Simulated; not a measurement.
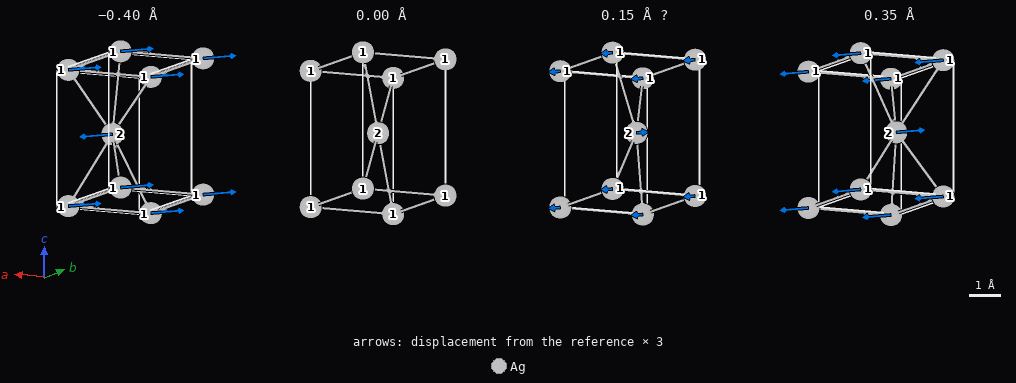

Energy scan for a crystal of Ag (Im-3m), in which a normal mode of wave vector (0, 0, 1/2) of the primitive cell, folded into a doubled cell, is frozen in with the cell fixed, the amplitude being the largest displacement of an atom. The picture is a ball-and-stick view of the cell of the calculation, seen from a free direction. Blue arrows: displacements from the reference.

These are results of DFT r2SCAN, scalar-relativistic, plane waves, PAW, not measurements. (plane-wave cutoff 500 eV; k-point mesh 22 × 22 × 14; occupations gaussian; smearing width 0.15 eV; no spin polarisation). Energies (free energies at the smearing named) are counted from the relaxed crystal.

```csv
largest displacement (Å),energy change (meV/cell)
−0.40,55.0
−0.20,−3.9
0.00,0.0
0.05,−0.6
0.10,−2.1
0.15,?
0.25,−0.7
0.30,8.4
0.35,26.0
```

### Fill in the missing row.

A straight line between the two neighbours gives −1.6 meV/cell. A cubic through the four nearest rows (0.05, 0.10, 0.25, 0.30) gives, with Lagrange weights, (−0.3000)(−0.6) + (1.0000)(−2.1) + (0.5000)(−0.7) + (−0.2000)(8.4) = −4.0 meV/cell. The calculation gives −3.7 meV/cell, so the cubic is 0.3 meV/cell too low and the straight line 2.1 meV/cell too high, as the curve bends upwards here.

The whole profile:

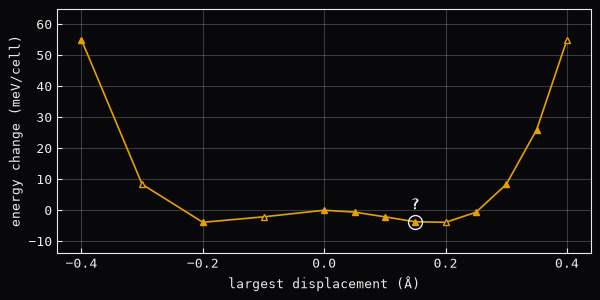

Wall time of the runs, where recorded: r2SCAN single point (9 runs, 2 atoms), 20 to 36 s each; r2SCAN phonon run, 3.4 min. They ran on 2 threads of virtual AMD Turin (Zen 5). Launch command: `dft run input.yaml --threads 2 --pin off --max-ram 5120MiB --backend cpu --events-out ev --progress --plain --runs-dir out`. This isn't a like-for-like benchmark. The hosts were shared, and the program was a development build.
